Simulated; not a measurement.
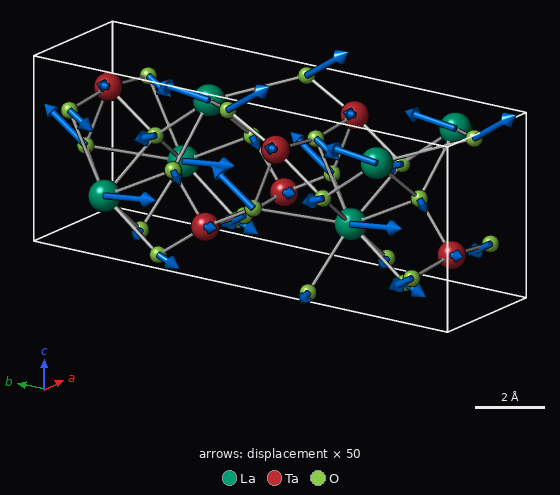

A relaxation of a crystal of LaTaO₄ (built on the LaTaO4-type type). The starting structure is drawn; blue arrows show the displacements (the part carried along by the change of the cell is left out), magnified 50 times.

A ball-and-stick model of the conventional cell (2 times the calculation's cell), seen from a free direction. Lengths and directions refer to the drawn axes.

Case: volume × 1.020.

All numbers below come from DFT r2SCAN, scalar-relativistic, plane waves, PAW.

The input:
```yaml
crystal:
  lattice:
    - [1.98916284, -7.4049537628, 0.0]
    - [1.98916284, 7.4049537628, 0.0]
    - [0.0, 0.0, 5.6864327759]
  atoms:
    - { symbol: La, position: [0.8287436255, 0.1712563745, 0.828215667] }
    - { symbol: La, position: [0.1712563745, 0.8287436255, 0.328215667] }
    - { symbol: Ta, position: [0.5851360236, 0.4148639764, 0.7810008364] }
    - { symbol: Ta, position: [0.4148639764, 0.5851360236, 0.2810008364] }
    - { symbol: O, position: [0.6989642364, 0.3010357636, 0.5745945937] }
    - { symbol: O, position: [0.3010357636, 0.6989642364, 0.0745945937] }
    - { symbol: O, position: [0.6632260181, 0.3367739819, 0.0478878304] }
    - { symbol: O, position: [0.3367739819, 0.6632260181, 0.5478878304] }
    - { symbol: O, position: [0.0864940884, 0.9135059116, 0.7481312935] }
    - { symbol: O, position: [0.9135059116, 0.0864940884, 0.2481312935] }
    - { symbol: O, position: [0.5307045733, 0.4692954267, 0.4381697789] }
    - { symbol: O, position: [0.4692954267, 0.5307045733, 0.9381697789] }
basis:
  ecutwfc: 500
  ecutrho_ratio: 4
kpoints:
  mp_grid: { grid: [6, 6, 4] }
hamiltonian:
  xc: r2scan
scf:
  occupations: { method: gaussian, width: 0.05 }
output:
  forces: true
  stress: true
  eigenvalues: true
relax:
  f_tol: 0.01
  max_steps: 40
  cell: { stress_tol: 0.1, fix: [volume] }
```

Run as
```bash
dft run input.yaml --threads 4 --pin off --max-ram 8192MiB --backend cpu --events-out ev --progress --plain --runs-dir out
```

Question: What did the optimiser do to the structure, and how much energy did it gain?

Answer: Over 6 accepted moves (7 points after the start) the energy falls by 1.4 meV per atom. The largest force component goes from 0.23 to 0.0055 eV/Å. The pressure goes from −3.98 to −2.37 GPa. The SCF was repeated once at an unchanged geometry on a basis and grid sized afresh for the cell, which shifted the energy by less than 0.05 meV per atom at most. The largest moves relative to the cell, 0.037 Å, are those of La1 and La2. La2 goes along [0 −3 1]. Largest moves by element: La 0.037 Å, O 0.037 Å, Ta 0.009 Å. The drawn cell changes at constant volume: a 3.978 → 3.962 Å (−0.4 %), b 14.810 → 14.905 Å (+0.6 %), c 5.686 → 5.674 Å (−0.2 %). Among the contacts that change: La1–O12 2.946 → 3.002 Å, La1–O6 2.467 → 2.445 Å, La1–O7 2.751 → 2.730 Å, Ta3–O12 1.934 → 1.918 Å. Bond angles that change, for instance: La2–O11–La2 84.9° → 82.6°. The space group stays Cmc2_1 (No. 36).

Time and hardware: the r2SCAN fixed-volume relaxation behind this (12 atoms in its input) took 2.8 min of wall time on 4 threads of Arm Neoverse V2, with a peak memory of 1.3 GiB. The host was shared with other jobs. The program was a development build.
